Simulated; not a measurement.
System: Al₃Cu₂, space group P-3m1 (No. 164).

The cell holds 5 atoms.

Computed with an electronic-structure code: volume and cell lengths of one structure relaxed by several density functionals; plane waves with PAW datasets, Γ-centred k mesh. All runs: no spin polarisation.

```
       setting     value
   occupations  Gaussian
smearing width    0.1 eV
```

The space group named is that of the starting cell.

Predict the volume by functional. The cases: PBE; PBEsol; PBE+D3(BJ).

PBE+D3(BJ) gives 14.341 Å³/atom, PBEsol 14.493 Å³/atom and PBE 14.982 Å³/atom.

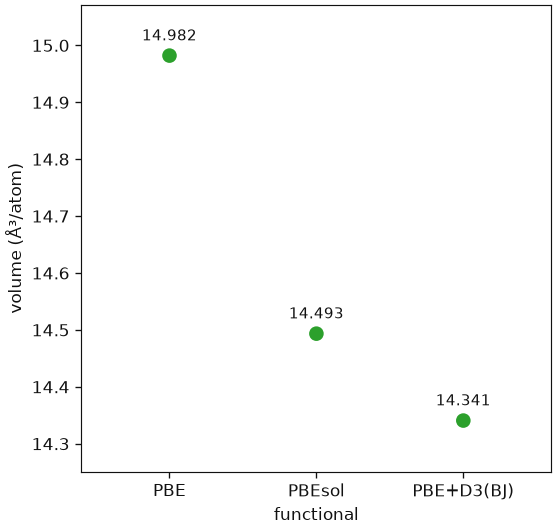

Time and hardware: 3 of the runs behind this took 40 to 77 s of wall time each, on 1 to 2 threads of Arm Neoverse V1 (where recorded). Some shared hosts; development build.
